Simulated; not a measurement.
NaTaO3

The calculation's input:

```
crystal:
  lattice:
    - [3.9478577312, 0.0, 0.0]
    - [0.0, 3.9478577312, 0.0]
    - [0.0, 0.0, 3.9478577312]
  atoms:
    - { symbol: Na, position: [0.0, 0.0, 0.0] }
    - { symbol: Ta, position: [0.5, 0.5, 0.5] }
    - { symbol: O, position: [0.5, 0.0, 0.5] }
    - { symbol: O, position: [0.0, 0.5, 0.5] }
    - { symbol: O, position: [0.5, 0.5, 0.0] }
basis:
  ecutwfc: 420
kpoints:
  mp_grid: { grid: [8, 8, 8] }
hamiltonian:
  xc: pbe
scf:
  occupations: { method: gaussian, width: 0.02 }
output:
  forces: true
  stress: true
  eigenvalues: true
  write_density: true
  write_potential: true
  elf: true
  volumetric_format: npy
relax:
  adjacent_minimum: "off"
  f_tol: 0.005
  max_steps: 80
  cell: { stress_tol: 0.05 }
```

Run with:

```sh
dft run input.yaml --threads 4 --pin off --max-ram 6144MiB --backend cpu --events-out ev --progress --plain --runs-dir out
```

Below, planes, directions and counts refer to the conventional cell (a = 3.98 Å, b = 3.98 Å, c = 3.98 Å, α = 90.00°, β = 90.00°, γ = 90.00°).

The fields are those of the relaxed geometry.

Space group Pm-3m; a cell that goes back to a database of computed crystals (as listed there, or changed since), not necessarily the ambient phase.

Level of theory: DFT PBE, scalar-relativistic, plane waves, PAW.

In a PAW calculation such maps are meaningful between the atoms, not at the nuclei.

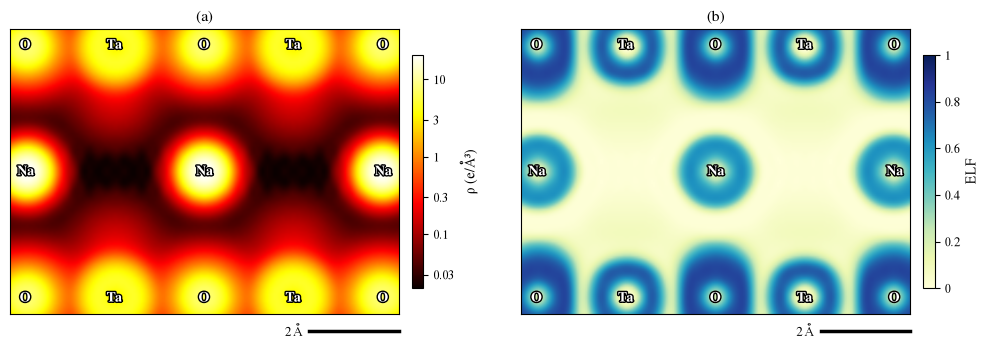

Figure 1. (a) valence pseudo-density; (b) electron localisation function on the (11̄0) plane of the conventional cell.

**Interpret the plot.**

The section cuts through Na, Ta and O sites. Ta–O (1.99 Å): ρ at the midpoint is about 0.88 e/Å³; the ELF peaks at about 0.85 in the valence shell of O, 0.6 Å from its nucleus, and drops to about 0.20 between the two atoms; no localised pair shows between them. Na–O (2.81 Å): ρ is about 0.06 e/Å³ halfway, with its minimum of 0.05 e/Å³ about 1.2 Å from Na; the ELF is about 0.10 at the midpoint (a largely ionic contact). Between the atoms the lowest density in this plane is 0.02 e/Å³. The features right at Na and Ta lie inside the PAW spheres, where the map follows smoothed inner orbitals and isn't to be read closely.

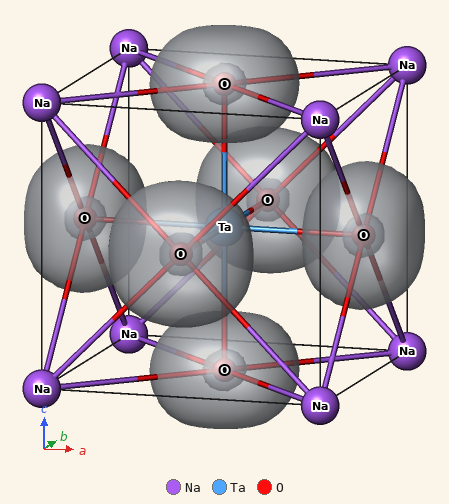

Figure 2. Isosurface of the ELF at 0.6 (grey), seen slightly off an axis. Core shells and regions of very low density are left out. Sticks mark near contacts.

**Describe the localisation domains.**

At this value the surface marks out three regions wrapped around O (the valence shell of each), counted in one cell of 5 atoms. Regions shared between cells count once.

**Does the calculation make it a metal, or give it a gap?**

It is gapped, with a Kohn–Sham gap of 2.3 eV at the computed k-points (the band edges may lie off the mesh, which would make the gap smaller).

Cost: a run of the PBE cell relaxation behind this (5 atoms in its input) took 4.7 s of wall time on 4 threads of Intel Xeon 6975P-C (Granite Rapids), with a peak memory of 0.45 GiB. The host was shared, so the time is rough. The program was a development build.
